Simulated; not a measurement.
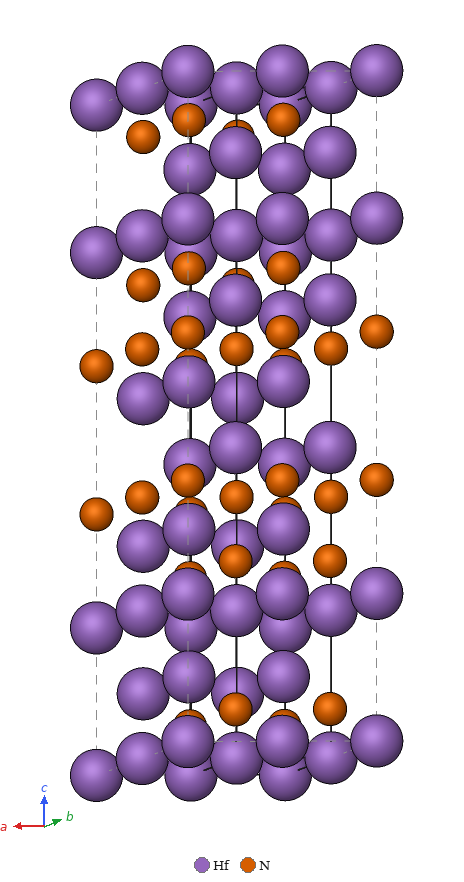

Spheres-only model, viewed from a general direction. 2×2×1 cells are drawn; the solid outline is the conventional unit cell.

Describe the arrangement of the atoms.

- The formula is Hf₃N₂.
- Space group R-3m (No. 166), lattice rhombohedral (trigonal R).
- Cell content: 9 Hf, 6 N, that is 3 formula units.
- N is coordinated by six Hf in an octahedral arrangement. Hf takes two kinds of site: 6c with twelve Hf and three N; 3a with twelve Hf and six N.

It goes back to a structure listed in the Materials Project. It was relaxed with DFT PBEsol, scalar-relativistic, plane waves, PAW under a constraint or pressure on the cell, so some stress remains.

At this level of theory the run's own cell isn't at rest (compressed, at 20 GPa), so its distances can differ from those at equilibrium, the more so the softer the solid.

Time and hardware: the run behind this (5 atoms in its input) needed 4 min on one thread of Arm Neoverse V1, with a peak memory of 0.69 GiB. The host was shared, and the program was a development build.
